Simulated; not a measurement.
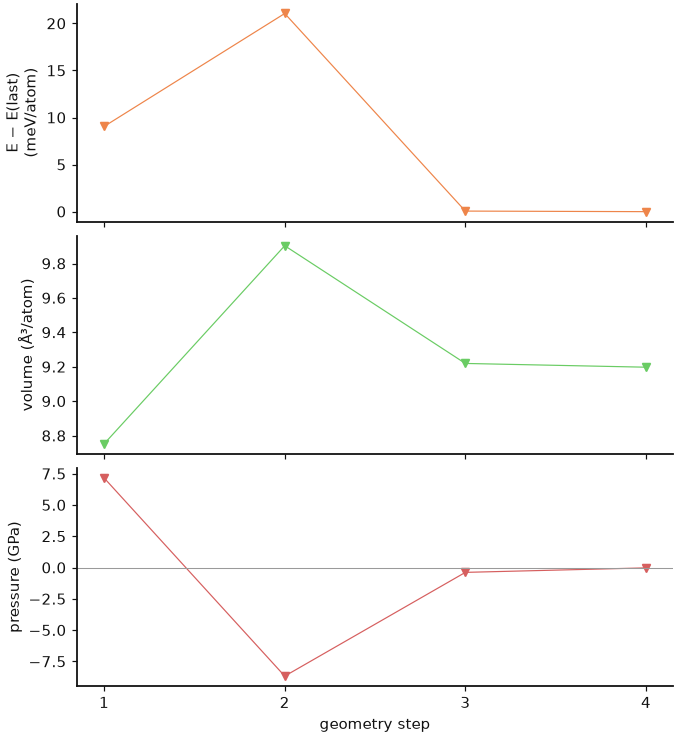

History of a geometry optimisation. ZrH$_{2}$ (I4/mmm, 3 atoms in the cell); DFT PBE, scalar-relativistic, plane waves, PAW; cutoff 420 eV, 16×16×16 k-mesh, Gaussian smearing of 0.1 eV. Atoms and cell relax. A closing SCF on a freshly chosen basis isn't drawn.

The optimisation met its thresholds at geometry 4, counting the start as the first. The energy fell by about 9.1 meV/atom from the first step to the last. Step 2 went uphill and was rejected by the line search. All forces vanish by symmetry, so only the cell moves. The volume grows from 8.75 to 9.20 Å³ per atom (+5.1 %), overshooting to 9.90 at step 2, as the pressure goes from 7.2 GPa to about 0 GPa.

Run time: the PBE cell relaxation behind this (3 atoms in its input) took 18 s on one thread (processor not recorded). The program was a development build.
